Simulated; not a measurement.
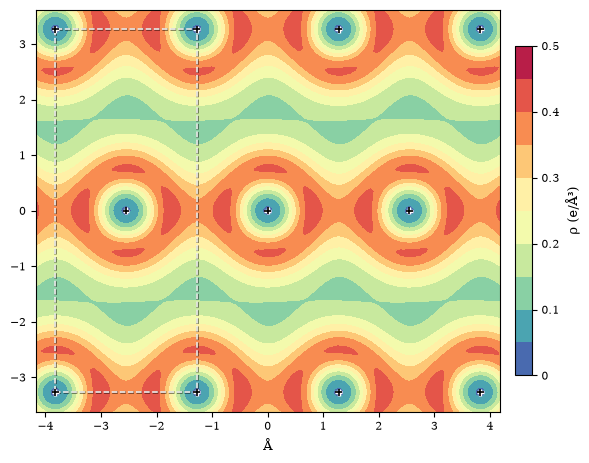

The valence electron density on a plane through atoms (crosses mark nuclei in the plane).

Theory: DFT, LDA, PAW with the program's default frozen-core files, scalar-relativistic.

Candidates:
A. Si, a = 4.50 Å, b = 4.74 Å, c = 2.55 Å, α = 90.00°, β = 90.00°, γ = 90.00°. Space group Imma; computed pressure about 11 GPa in this cell.
B. MoSe$_{2}$, a = 3.23 Å, b = 3.23 Å, c = 19.39 Å, α = 90.00°, β = 90.00°, γ = 120.00°. Space group R3m; changed on purpose from its base cell (equal xx and yy strain of -2 %, PAW files); not relaxed (largest force 1.1 eV/Å); computed pressure about 6 GPa in this cell; computed without spin polarisation.
C. C, a = 2.50 Å, b = 2.50 Å, c = 6.30 Å, α = 90.00°, β = 90.00°, γ = 120.00°. Space group R-3m; changed on purpose from its base cell (equal xy, yz and zx shear strains of +2 %, PAW files); computed pressure about −13 GPa in this cell.

**Which system is this?**

Candidate A: Si on the (110) plane of the conventional cell, which holds Si. Si–Si (2.55 Å): ρ at the midpoint is about 0.36 e/Å³.

Timing: 3 timed runs behind this (inputs of 2 to 3 atoms) took 2.2 to 23 s of wall time each, on one thread of Intel Xeon 6975P-C (Granite Rapids). The hosts were shared with other jobs. The program was a development build.
